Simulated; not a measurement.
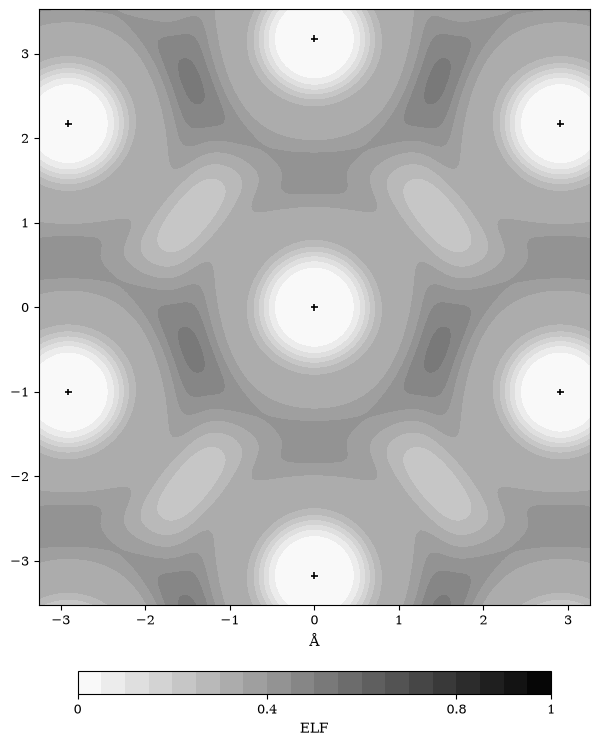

The ELF on a plane through atoms (crosses mark nuclei in the plane).

Method: DFT PBEsol, scalar-relativistic, plane waves, PAW.

Candidates:
A. Ta, a = 3.28 Å, b = 3.28 Å, c = 3.28 Å, α = 90.00°, β = 90.00°, γ = 90.00°. Space group Im-3m; computed without spin polarisation.
B. Sn, a = 5.82 Å, b = 5.82 Å, c = 3.17 Å, α = 90.00°, β = 90.00°, γ = 90.00°. Space group Imma; a cell that goes back to a database of computed crystals (as listed there, or changed since), not necessarily the ambient phase.
C. InP3, a = 7.43 Å, b = 7.43 Å, c = 9.84 Å, α = 90.00°, β = 90.00°, γ = 120.00°. Space group R-3m.

Which candidate gave the map?

Candidate B: Sn on the (100) plane of the conventional cell, which holds Sn. Sn–Sn (3.08 Å): the ELF reaches about 0.50 near the midpoint. Sn–Sn (3.17 Å): the ELF is about 0.40 at the midpoint.

Run times: 3 timed runs behind this took 3.3 to 64 s of wall time each, on 2 threads of Intel Xeon 6975P-C (Granite Rapids) or Intel Xeon Platinum 8488C (Sapphire Rapids). The hosts were shared, and the program was a development build.
